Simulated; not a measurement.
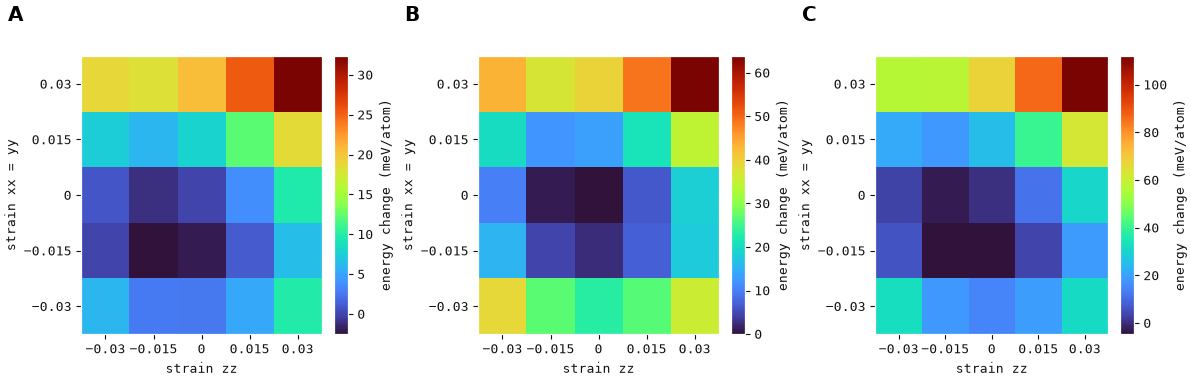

Each panel shows the map of the energy change over strain zz and strain xx = yy for one of these solids: CsSnI₃, Pm-3m (No. 221), 47.8 Å³/atom; HfC, Fm-3m (No. 225), 12.6 Å³/atom; YS, Fm-3m (No. 225), 20.7 Å³/atom.

Method: biaxial strain in the xy plane and strain along z of a crystal, fractional coordinates fixed, by plane-wave density functional theory with PAW datasets, free energies less that of the undisturbed cell, pressure positive in compression. Level: PBEsol, no spin polarisation.

Match the panels to the solids.

Answer. A is CsSnI₃ (energy change from −2.52 meV/atom to 32.35 meV/atom); B is YS (energy change from 0.00 meV/atom to 63.82 meV/atom); C is HfC (energy change from −5 meV/atom to 112 meV/atom).

For CsSnI₃, limits of the calculation: gap closes along the scan on a mesh chosen for the insulator; narrow smearing for a metal; reference crystal is not relaxed.

For HfC, limits of the calculation: reference crystal is not relaxed.

For YS, limits of the calculation: no spin polarisation, a magnetic state may lie lower; reference crystal is not relaxed.

Timing: 75 of the runs behind this (PBEsol single point; inputs of 2 to 5 atoms) took 4 to 37 s of wall time each (median 10 s), on one thread of Arm Neoverse V1 or Arm Neoverse V2. The hosts were shared, so the times are rough. The program was a development build.
